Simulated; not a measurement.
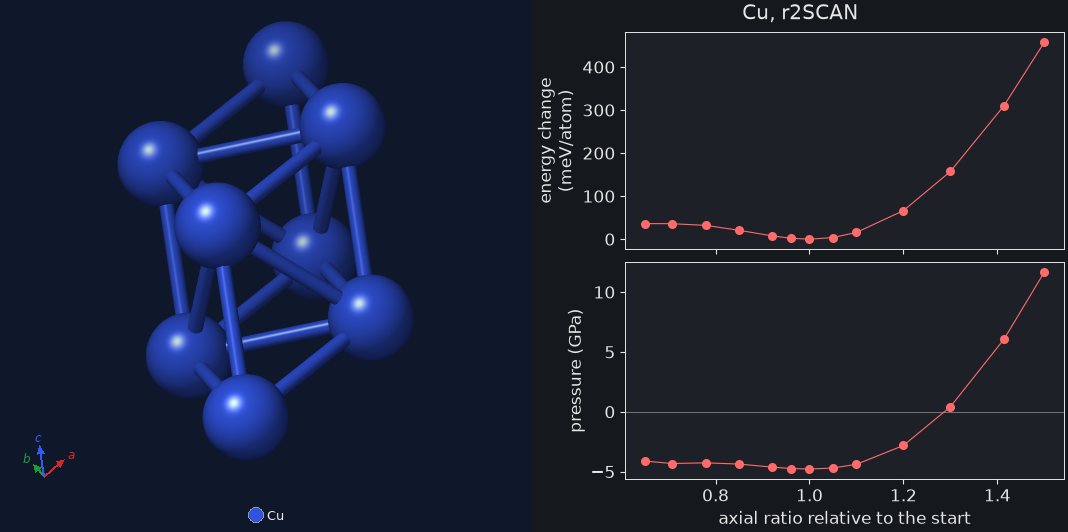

Method: deformation of a crystal at fixed volume, lengths along the axis scaled against those across it, fractional coordinates fixed, by plane-wave density functional theory with PAW datasets, free energies less that of the undisturbed cell, pressure positive in compression; scalar-relativistic. Level: r2SCAN, no spin polarisation.

```
       setting                              value
   wave cutoff                             500 eV
        k mesh                           24×24×24
   occupations                           Gaussian
smearing width                            0.15 eV
       k shift             (0, 0, 0) (mesh steps)
         start                           as given
          path                         tetragonal
axis direction  (0, 0, 1) (Cartesian unit vector)
```

The given structure:
```yaml
crystal:
  lattice:
    - [0.00000, 1.80750, 1.80750]
    - [1.80750, 0.00000, 1.80750]
    - [1.80750, 1.80750, 0.00000]
  atoms:
    - { symbol: Cu, position: [0.00000, 0.00000, 0.00000] }
```

**Figure.** Energy change and pressure against relative axial ratio for Cu, space group Fm-3m (No. 225). The cell is drawn beside the plot.

The energy change is 36 meV/atom at relative axial ratio 0.650 and 458 meV/atom at 1.500; the lowest computed point is at relative axial ratio 1.000 (0 meV/atom). The pressure goes from −4.1 GPa at relative axial ratio 0.650 to 11.7 GPa at 1.500, not monotonically, with a low of −4.8 GPa at 1.000, and changes sign near 1.29.

Keep in mind: reference crystal is not relaxed.

Cost: 12 of the runs behind this (r2SCAN single point) needed 38 to 58 s of wall time each (median 43 s), on one thread of Intel Xeon at 2.5 GHz (Skylake/Cascade Lake). Launch command: `dft run input.yaml --threads 1 --pin off --max-ram 2560MiB --backend cpu --events-out ev --progress --plain --runs-dir out`. The hosts were shared, and the program was a development build.
